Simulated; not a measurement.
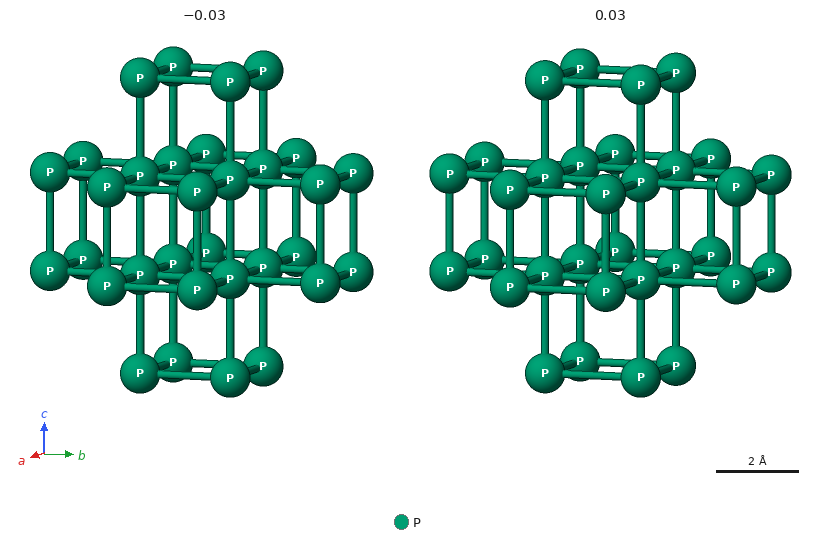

Solid P (set up in Pm-3m), under biaxial strain in the a–b plane (c relaxed, atoms fixed by symmetry), with energies (extrapolated to zero smearing) counted from the relaxed crystal, which is the row at zero. The picture shows the first and the last member. Style: ball-and-stick. Shown: the cell of the calculation, slightly off an axis.

Computed with an electronic-structure code: DFT r2SCAN, scalar-relativistic, plane waves, PAW. (plane-wave cutoff 500 eV; k-point mesh 22 × 22 × 22; occupations gaussian; smearing width 0.1 eV; no spin polarisation; force threshold 0.008 eV/Å)

| strain | energy (meV/atom) | a (Å) | c (Å) |
| --- | --- | --- | --- |
| −0.03 | 28.65 | 2.364 | 2.449 |
| −0.02 | 12.21 | 2.389 | 2.445 |
| −0.01 | 2.86 | 2.413 | 2.441 |
| 0.0 | 0.00 | 2.437 | 2.437 |
| 0.01 | 3.34 | 2.462 | 2.431 |
| 0.02 | ? | ? | ? |
| 0.03 | 26.52 | 2.510 | 2.424 |

### Estimate the missing row from the others, and compare with the calculation.

A parabola through three neighbouring rows (0.0, 0.01, 0.03) gives, with Lagrange weights, (−0.3333)(0.00) + (1.0000)(3.34) + (0.3333)(26.52) = 12.18 meV/atom. The calculation gives 12.41 meV/atom (a = 2.486 Å, c = 2.429 Å). The estimate is 0.23 meV/atom too low. From the first member to the last: P–P 2.364 → 2.510 Å, P–P 2.449 → 2.424 Å.

The whole series:

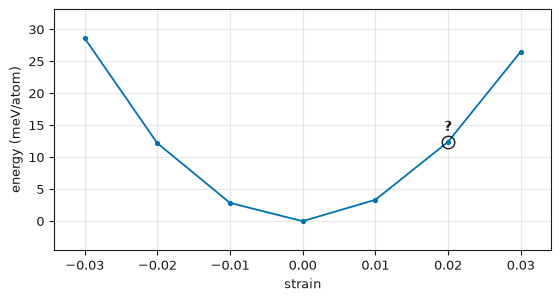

Whether another phase lies lower wasn't checked.

Wall time of the runs, where recorded: r2SCAN single point, 6.9 s on one thread of Arm Neoverse V1; r2SCAN cell relaxation (6 runs), 2.1 to 3.5 min each on one thread of AMD EPYC (Zen 3). Launch command: `dft run input.yaml --threads 1 --pin off --max-ram 2560MiB --backend cpu --events-out ev --progress --plain --runs-dir out`. This isn't a like-for-like benchmark. The hosts were shared, so the times are rough. The program was a development build.
